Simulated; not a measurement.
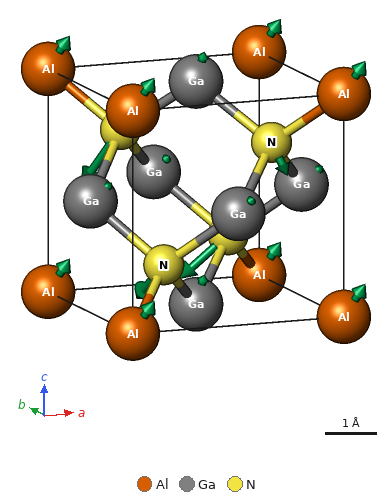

One vibrational mode of a crystal of AlGa$_{3}$N$_{4}$ at the zone centre. Displacements are drawn as green arrows; their common scale and sign are arbitrary. Style: ball-and-stick. Shown: the cell of the calculation, slightly off an axis.

Computed with an electronic-structure code, DFT r2SCAN, scalar-relativistic, plane waves, PAW. Settings: plane-wave cutoff 500 eV; k-point mesh 6 × 6 × 6; occupations gaussian; smearing width 0.05 eV; no spin polarisation.

Frequencies are those without the non-analytic (LO–TO) term.

What mode is this, and where does it lie in the spectrum?

Answer. This is the T₂ mode (triply degenerate; one member of the set is drawn) at 70.9 meV, optical level 4 of 8, counted from below, infrared- and Raman-active by symmetry. It stretches the Ga–N bonds (1.95 Å); the kinetic energy is shared as N 82 %, Ga 10 %, Al 8 %.

A run of the r2SCAN phonon calculation behind this needed 2.9 min of wall time on 2 threads of Arm Neoverse V1, with a peak memory of 1.1 GiB. The host was shared, so the time is rough. The program was a development build.
